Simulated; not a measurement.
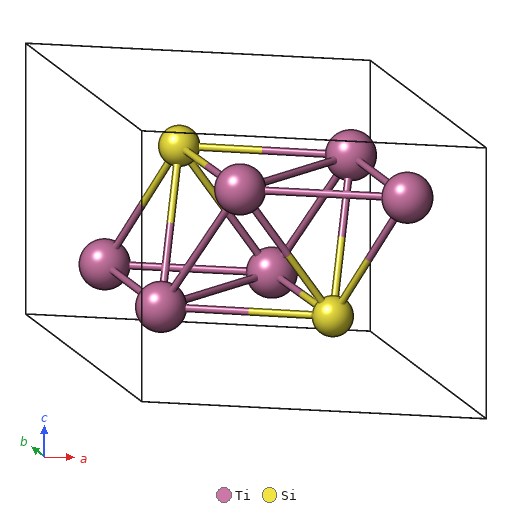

System: Ti₃Si, space group P6_3/mmc (No. 194). The picture shows the cell.

The given structure:
```
CELL_PARAMETERS angstrom
5.58381 0.00000 0.00000
-2.79190 4.83572 0.00000
0.00000 0.00000 4.47321
ATOMIC_POSITIONS crystal
Ti 0.34318 0.17159 0.75000
Ti 0.82841 0.17159 0.75000
Ti 0.82841 0.65682 0.75000
Ti 0.65682 0.82841 0.25000
Ti 0.17159 0.82841 0.25000
Ti 0.17159 0.34318 0.25000
Si 0.33333 0.66667 0.75000
Si 0.66667 0.33333 0.25000
```

How it was computed, with an electronic-structure code: all atoms of one element of a crystal moved along a line, all else fixed, by plane-wave density functional theory with PAW datasets, free energies less that of the undisturbed cell, pressure positive in compression; scalar-relativistic. Level: PBEsol, no spin polarisation.

- wave cutoff: 420 eV
- k mesh: 12×12×10
- occupations: Gaussian
- smearing width: 0.15 eV
- k shift: (0, 0, 0) (mesh steps)
- start: relaxed
- moved element: Ti
- direction: (0, 0, 1) (Cartesian unit vector)

Describe the result: the energy change, force along the direction (sum over moved atoms) and pressure against displacement. The displacement takes the values −0.300, −0.150, 0.000, 0.225 Å.

The energy rises on both sides of the starting structure, which is therefore the lowest of these points. The energy change is 0.7756 eV/cell at displacement −0.300 Å and 0.4224 eV/cell at 0.225 Å; the lowest computed point is at displacement 0.000 Å (0.0000 eV/cell), and no other minimum shows among the points. The force along the direction (sum over moved atoms) falls from 5.54 eV/Å at displacement −0.300 Å to −3.92 eV/Å at 0.225 Å, and changes sign near 0.00 Å. The pressure goes from 3.013 GPa at displacement −0.300 Å to 1.686 GPa at 0.225 Å, not monotonically, with a low of 0.016 GPa at 0.000 Å.

```csv
displacement (Å),energy change (eV/cell),force along the direction (sum over moved atoms) (eV/Å),pressure (GPa)
-0.300,0.7756,5.54,3.013
-0.150,0.1832,2.49,0.753
0.000,0.0000,0.00,0.016
0.225,0.4224,-3.92,1.686
```

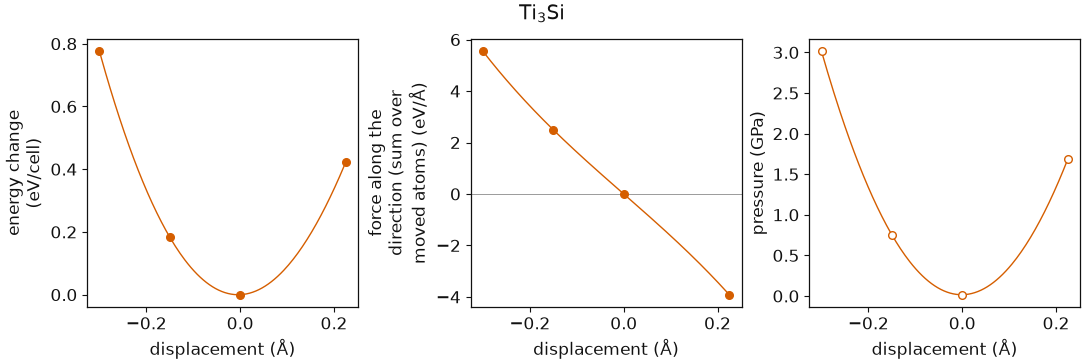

Run times: 4 of the runs behind this (PBEsol single point; inputs of 8 atoms) needed 44 to 64 s of wall time each, on 2 threads of Arm Neoverse N1. Launch command: `dft run input.yaml --threads 2 --pin off --max-ram 5120MiB --backend cpu --events-out ev --progress --plain --runs-dir out`. The hosts were shared with other jobs. The program was a development build.
